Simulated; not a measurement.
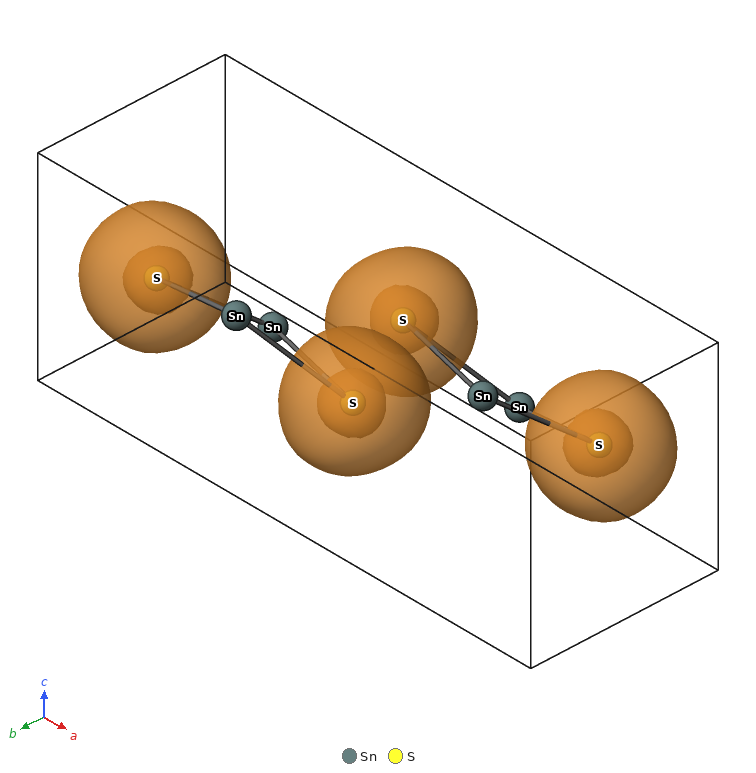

Figure. SnS. Isosurface of the ELF at 0.7 (orange), seen at an oblique angle. Only the valence region is drawn (cores and ρ < 0.01 e/Å³ removed). Sticks mark near contacts.

Space group Pnma; a cell that goes back to a database of computed crystals (as listed there, or changed since), not necessarily the ambient phase.

Method: DFT LDA, scalar-relativistic, plane waves, PAW.

Core electrons are frozen (PAW), and the valence fields are smoothed inside the atomic spheres.

```
Sn S
1.0
    10.97232    0.00000    0.00000
     0.00000    3.95259    0.00000
     0.00000    0.00000    4.18624
Sn S
4 4
Direct
  0.61782 0.25000 0.39005
  0.38218 0.75000 0.60995
  0.88218 0.75000 0.89005
  0.11782 0.25000 0.10995
  0.35406 0.25000 0.02657
  0.64594 0.75000 0.97343
  0.14594 0.75000 0.52657
  0.85406 0.25000 0.47343
```

**Identify the bonds, lone pairs and shells in this picture.**

At this value the surface marks out four regions wrapped around S (the valence shell of each), counted in one cell of 8 atoms. Any copies at cell faces, edges or corners count once.

Values along some short contacts:
Sn–S (2.62 Å): the ELF peaks at about 0.85 in the valence shell of S, 0.9 Å from its nucleus, and is about 0.50 at the midpoint.

**Does the calculation give a band gap?**

It is gapped, with a Kohn–Sham gap of 0.66 eV on the k-point mesh, an upper bound to the gap of this method.

The LDA cell relaxation behind this (8 atoms in its input) took 42 s (wall time) on 4 threads of Intel Xeon 6975P-C (Granite Rapids), with a peak memory of 0.88 GiB. Command: `dft run input.yaml --threads 4 --pin off --max-ram 8192MiB --backend cpu --events-out ev --progress --plain --runs-dir out`. The host was shared, and the program was a development build.
